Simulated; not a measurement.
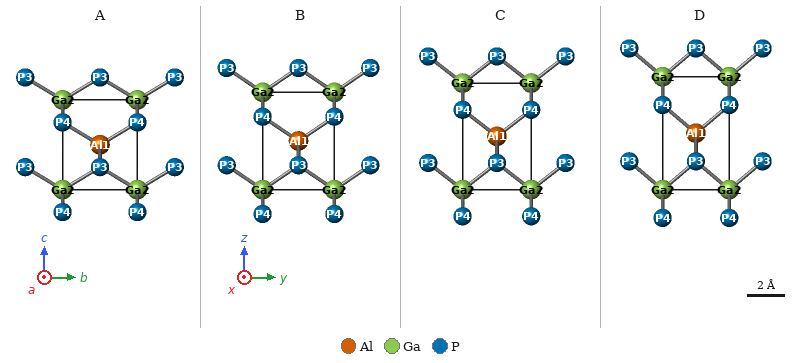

A scan of a crystal of AlGaP2 (P-4m2) along one coordinate. x, y and z are the Cartesian axes of the input. The picture is a ball-and-stick view of the cell of the calculation, seen along the a axis.

These are results of DFT LDA, scalar-relativistic, plane waves, PAW, not measurements. Settings: plane-wave cutoff 420 eV; k-point mesh 8 × 8 × 6; occupations gaussian; smearing width 0.05 eV; no spin polarisation. Energies (free energies at the smearing named) are counted from the cell as listed in its source, which wasn't relaxed.

**What is being scanned?**

The ratio of the cell's length along z to its lengths across, counted as 1 for the reference, is changed at fixed volume (a c/a path), with the atoms kept at their fractional coordinates. In the frames the relative ratio is 0.85 (A), 0.96 (B), 1.10 (C), 1.20 (D). Their energies are 65.1 meV/atom, 4.9 meV/atom, 30.4 meV/atom, 122.9 meV/atom.

Timing: 7 of the runs behind this (LDA single point; inputs of 4 atoms) took 17 to 25 s of wall time each (median 17 s), on one thread of Arm Neoverse N1. The hosts were shared with other jobs. The program was a development build.
